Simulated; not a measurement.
System: Ni, space group Fm-3m (No. 225).

Starting cell:
```yaml
crystal:
  lattice:
    - [0.00000, 1.76194, 1.76194]
    - [1.76194, 0.00000, 1.76194]
    - [1.76194, 1.76194, 0.00000]
  atoms:
    - { symbol: Ni, position: [0.00000, 0.00000, 0.00000] }
```

How it was computed, with an electronic-structure code: volume and cell lengths of one structure relaxed by several density functionals; plane waves with PAW datasets, Γ-centred k mesh. All runs: collinear spin. The state reached is ferromagnetic.

| setting | value |
| --- | --- |
| occupations | Gaussian |
| smearing width | 0.1 eV |

The space group named is that of the starting cell.

Predict the volume by functional. The cases: PBE; PBEsol; PBE+D3(BJ).

PBEsol gives 10.384 Å³/atom, PBE+D3(BJ) 10.519 Å³/atom and PBE 10.889 Å³/atom.

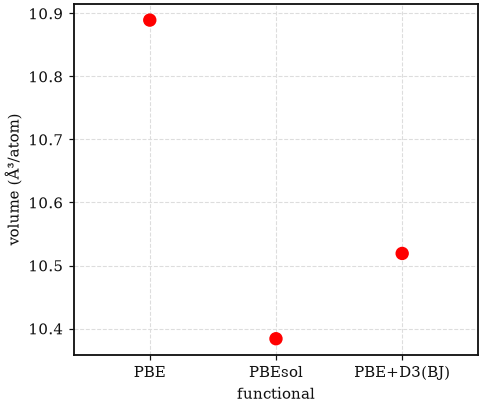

Time and hardware: 3 of the runs behind this needed 42 to 47 s of wall time each, on one thread of Arm Neoverse N1 or Arm Neoverse V1. The hosts were shared, so the times are rough. The program was a development build.
